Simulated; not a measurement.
Input

```
crystal:
  lattice:
    - [0.0, 2.7342916492, 2.7342916492]
    - [2.7342916492, 0.0, 2.7342916492]
    - [2.7342916492, 2.7342916492, 0.0]
  atoms:
    - { symbol: Se, position: [0.5, 0.5, 0.5] }
    - { symbol: Mn, position: [0.0, 0.0, 0.0], spin: 4.0, spin_axis: [0.0, 0.0, 4.0] }
hamiltonian:
  xc: pbe0
  pseudopotentials: { kind: paw_fr }
magnetization:
  noncollinear: true
  spin_orbit: true
kpoints:
  mp_grid: { grid: [4, 4, 4] }
scf:
  occupations: { method: fermi_dirac, width: 0.05 }
output:
  forces: true
  stress: true
  eigenvalues: true
  write_density: true
  write_potential: true
  elf: true
  volumetric_format: npy
```

Launched as:

```sh
dft run input.yaml --threads 2 --pin off --max-ram 5632MiB --backend cpu --events-out ev --progress --plain --runs-dir out
```

Space group Fm-3m; a structure from a database of computed crystals, not necessarily the ambient phase.

All numbers below come from Kohn-Sham DFT of a periodic cell, PBE0, spin-orbit coupling, built-in PAW.

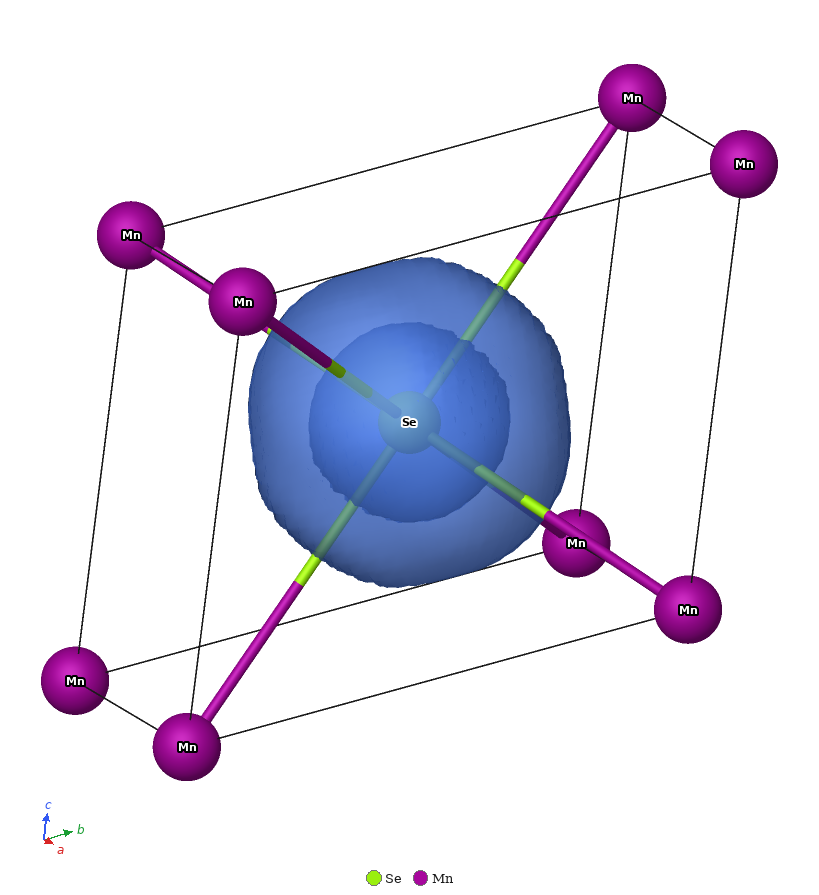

MnSe. Isosurface of the ELF at 0.75 (blue), seen slightly off an axis. Only the valence region is drawn (cores and ρ < 0.01 e/Å³ removed). Sticks mark near contacts.

In a PAW calculation such maps are meaningful between the atoms, not at the nuclei.

Describe the localisation domains.

The surface consists of one region wrapped around Se (its valence shell), counted in one cell of 2 atoms. Any copies at cell faces, edges or corners count once. Along the contacts the grid gives the following. Mn–Se (2.73 Å): the ELF is about 0.45 at the midpoint.

Run time: the PBE0 single point with spin-orbit coupling behind this (2 atoms in its input) took 2.4 min of wall time on 2 threads of Arm Neoverse V1, with a peak memory of 1.1 GiB. The host was shared, and the program was a development build.
